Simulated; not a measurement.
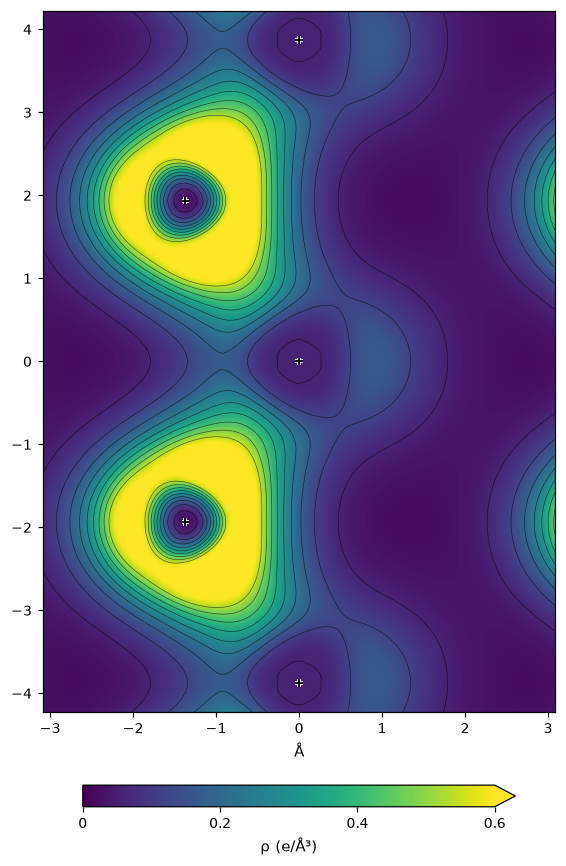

The valence charge density (pseudo) on a plane through atoms (crosses mark nuclei in the plane).

All numbers below come from DFT r2SCAN, scalar-relativistic, plane waves, PAW.

Candidates:
A. AlP, a = 5.48 Å, b = 5.48 Å, c = 5.48 Å, α = 90.00°, β = 90.00°, γ = 90.00°. Space group F-43m.
B. TiAl12P12 (slab), a = 7.75 Å, b = 7.75 Å, c = 26.12 Å, α = 90.00°, β = 90.00°, γ = 120.00°. Relaxed with some atoms held in place (force components of up to 1.2 eV/Å remain on those); spin-polarised.

### Which candidate gave the map?

Candidate A: AlP on the (101) plane of the conventional cell, which holds Al and P. Al–P (2.37 Å): ρ is about 0.52 e/Å³ halfway.

Run times: of two timed runs behind this, the shorter took 7.1 s of wall time and the longer 17 min, on 2 to 4 threads of Intel Xeon Platinum 8259CL (Skylake/Cascade Lake) or Intel Xeon at 2.7 GHz. Shared hosts; development build.
